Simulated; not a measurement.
System: Hf₂S, space group P6_3/mmc (No. 194).

Input of the run:
```
crystal:
  lattice:
    - [3.3401672289, 0.0, 0.0]
    - [-1.6700836145, 2.8926696731, 0.0]
    - [0.0, 0.0, 11.7091472017]
  atoms:
    - { symbol: Hf, position: [0.6666666667, 0.3333333333, 0.8987137194] }
    - { symbol: Hf, position: [0.3333333333, 0.6666666667, 0.3987137194] }
    - { symbol: Hf, position: [0.6666666667, 0.3333333333, 0.6012862806] }
    - { symbol: Hf, position: [0.3333333333, 0.6666666667, 0.1012862806] }
    - { symbol: S, position: [0.0, 0.0, 0.75] }
    - { symbol: S, position: [0.0, 0.0, 0.25] }
basis:
  ecutwfc: 420
kpoints:
  mp_grid: { grid: [12, 12, 4] }
hamiltonian:
  xc: pbesol
scf:
  occupations: { method: fermi_dirac, width: 0.15 }
output:
  eigenvalues: true
phonons:
  method: dfpt
  eigenvectors: true
  qmesh: [3, 3, 1]
  temperatures: { t_max: 1000, t_step: 100 }
  qpath:
    path:
      - [[0.0, 0.0, 0.0], [0.5, 0.0, 0.0], [0.33333333, 0.33333333, 0.0], [0.0, 0.0, 0.0], [0.0, 0.0, 0.5], [0.5, 0.0, 0.5], [0.33333333, 0.33333333, 0.5], [0.0, 0.0, 0.5]]
      - [[0.5, 0.0, 0.5], [0.5, 0.0, 0.0]]
      - [[0.33333333, 0.33333333, 0.5], [0.33333333, 0.33333333, 0.0]]
    npoints: 8
```

Command:
```bash
dft run input.yaml --threads 4 --pin off --max-ram 12288MiB --backend cpu --events-out ev --progress --plain --runs-dir out
```

Method: harmonic phonon frequencies at the irreducible points of a q mesh with atoms at rest in the given cell, q in fractions of the reciprocal cell vectors, no long-range term at q = 0, imaginary frequencies are negative, the first points where there are many; plane waves with PAW datasets. Level: PBEsol, no spin polarisation.

wave cutoff 420 eV; k mesh 12×12×4; occupations Fermi–Dirac; smearing width 0.15 eV; pressure 0 GPa; phonon method linear response; q mesh 3×3×1.

Describe the result: the phonon frequencies at several wave vectors (in fractions of the reciprocal vectors of the given cell).

No frequency is imaginary, so the structure is stable to these displacements at the wave vectors computed. The highest mode among the wave vectors computed lies at 327.5 cm⁻¹, at (0.33 0.33 0).

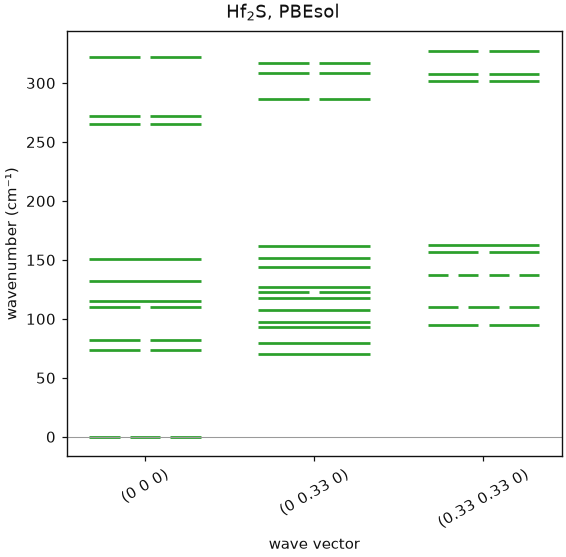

Imaginary frequencies are drawn as negative.

Caveats: metal sensitive to the k mesh.

The PBEsol phonon run behind this took 7.2 min on 4 threads of Intel Xeon 6975P-C (Granite Rapids), with a peak memory of 6.1 GiB. The host was shared, so the time is rough. The program was a development build.
